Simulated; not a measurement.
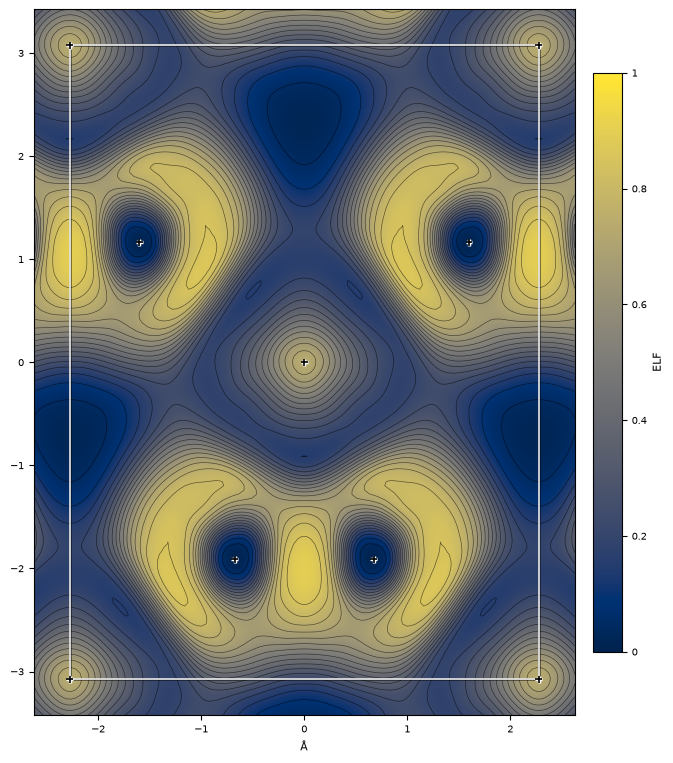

The electron localisation function on a plane through atoms (crosses mark nuclei in the plane).

The calculation used Kohn-Sham DFT of a periodic cell, BLYP with D3(BJ), built-in PAW.

Candidates:
A. LaNiC$_{2}$, a = 3.96 Å, b = 4.55 Å, c = 6.15 Å, α = 90.00°, β = 90.00°, γ = 90.00°. Space group Amm2; a structure from a database of computed crystals, not necessarily the ambient phase; the program warned that a starting moment wasn't kept; spin-polarised, but the moments vanished.
B. ZrS, a = 5.18 Å, b = 5.18 Å, c = 5.18 Å, α = 90.00°, β = 90.00°, γ = 90.00°. Space group Fm-3m.

> Which candidate gave the map?

Candidate A: LaNiC$_{2}$ on the (100) plane of the conventional cell, which holds Ni and C. C–C (1.35 Å): the ELF peaks at about 0.90 between the atoms. Ni–C (1.98 Å): the ELF peaks at about 0.85 in the valence shell of C, 0.6 Å from its nucleus, and is about 0.30 at the midpoint.

Of two timed runs behind this (BLYP+D3(BJ) cell relaxation; inputs of 2 to 4 atoms), the shorter took 3.4 s of wall time and the longer 61 s, on 2 threads of Intel Xeon 6975P-C (Granite Rapids) or Intel Xeon Platinum 8488C (Sapphire Rapids). The hosts were shared, so the times are rough. The program was a development build.
